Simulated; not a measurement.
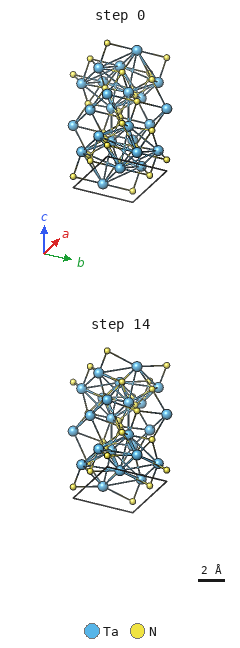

The structure of a slab of composition TaN (cut from the P6/mmm phase) before (top) and after (bottom) a relaxation, at one scale.

A ball-and-stick model of the 2 × 1 repeat of the cell, outlined in the plane, without the vacuum, seen from a free direction.

Case: (1 0 0) slab, atoms relaxed. The slab is the (1 0 0) face of TaN.

All numbers below come from an electronic-structure code, DFT PBE, scalar-relativistic, plane waves, PAW. Set-up: plane-wave cutoff 420 eV; k-point mesh 12 × 7 × 1; occupations gaussian; smearing width 0.1 eV; no spin polarisation; dipole correction; atoms relaxed in a fixed cell; force threshold 0.02 eV/Å; at most 60 steps.

Summarise the run.

The run was cut off at its time limit before the relaxation converged, so the last structure is only a point on the way. A Ta atom moves most relative to the structure's centre: 0.65 Å along the normal (−c). By element the largest moves are Ta 0.65 Å, N 0.13 Å. The cell doesn't change. Some distances before and after: Ta–Ta 3.372 → 3.973 Å, Ta–Ta 3.372 → 2.893 Å, N–Ta 2.632 → 2.153 Å, Ta–Ta 3.372 → 3.054 Å. Among the angles between lasting bonds that change: Ta–N–Ta 180.0° → 147.7°, Ta–N–Ta 180.0° → 150.0°, Ta–N–Ta 180.0° → 165.7°. The energy falls by 2.222 eV per cell of the calculation in 13 accepted moves (14 points after the start). Largest force component: 2.2 eV/Å at the start, 1.2 eV/Å at the end. The line search rejected the trial step at point 9 of the run, counted from 0.

Time and hardware: the PBE relaxation behind this (14 atoms in its input) was stopped at its time limit after 51 min of wall time on one thread of Intel Xeon at 2.5 GHz (Skylake/Cascade Lake), with a peak memory of 1 GiB. Launch command: `dft run input.yaml --threads 1 --pin off --max-ram 2560MiB --backend cpu --events-out ev --progress --plain --runs-dir out`. The host was shared, so the time is rough. The program was a development build.
